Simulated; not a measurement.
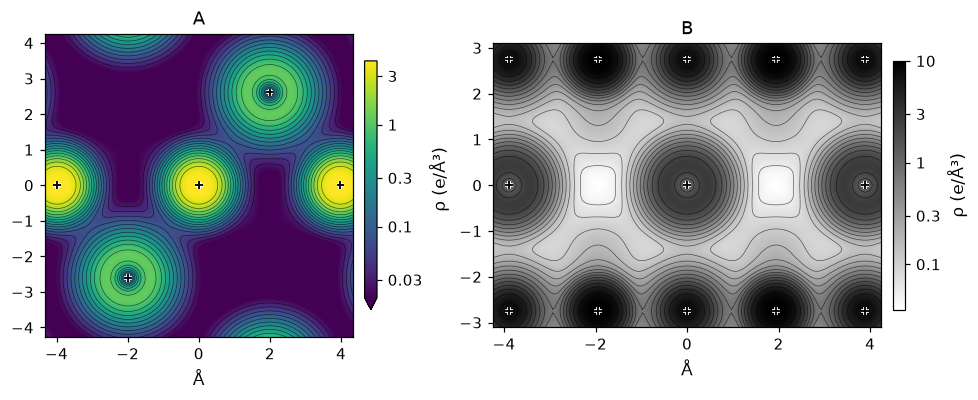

The valence electron density of 2 systems, each on a plane through atoms (crosses mark nuclei in the plane).

Method: DFT, PBEsol, plane waves, PAW.

System 1: SrTiO$_{3}$, the (110) plane of the conventional cell. Space group Pm-3m; a cell that goes back to a database of computed crystals (as listed there, or changed since), not necessarily the ambient phase; started from the database structure prototype, which need not be the ambient phase; computed without spin polarisation.

```
Sr Ti O
1.0
     3.89115    0.00000    0.00000
     0.00000    3.89115    0.00000
     0.00000    0.00000    3.89115
Sr Ti O
1 1 3
Direct
  0.00000 0.00000 0.00000
  0.50000 0.50000 0.50000
  0.50000 0.00000 0.50000
  0.50000 0.50000 0.00000
  0.00000 0.50000 0.50000
```

System 2: KBr, the (110) plane of the conventional cell. Space group P6₃/mmc; started from the NiAs prototype, which need not be the ambient phase.

```
CELL_PARAMETERS angstrom
4.51937 0.00000 0.00000
-2.25969 3.91389 0.00000
0.00000 0.00000 7.96733
ATOMIC_POSITIONS crystal
K 0.00000 0.00000 0.00000
K 0.00000 0.00000 0.50000
Br 0.33333 0.66667 0.25000
Br 0.66667 0.33333 0.75000
```

Q: Which map belongs to which system?

A: Panel A is system 2, KBr: the plane holds K and Br. K–Br (3.28 Å): ρ at the midpoint is about 0.09 e/Å³, with its minimum of 0.08 e/Å³ about 1.5 Å from K. Panel B is system 1, SrTiO$_{3}$: the plane holds Sr, Ti and O. Ti–O (1.95 Å): ρ is about 0.73 e/Å³ halfway.

Of two timed runs behind this (PBEsol relaxation; inputs of 4 to 5 atoms), the shorter took 9.6 s of wall time and the longer 23 s, on 2 to 4 threads of AMD EPYC (Zen 3) or Intel Xeon at 2.5 GHz (Skylake/Cascade Lake). Launch command of the longer: `dft run input.yaml --threads 2 --pin off --max-ram 2211MiB --backend cpu --events-out ev --progress --plain --runs-dir out`. The hosts were shared with other jobs. The program was a development build.
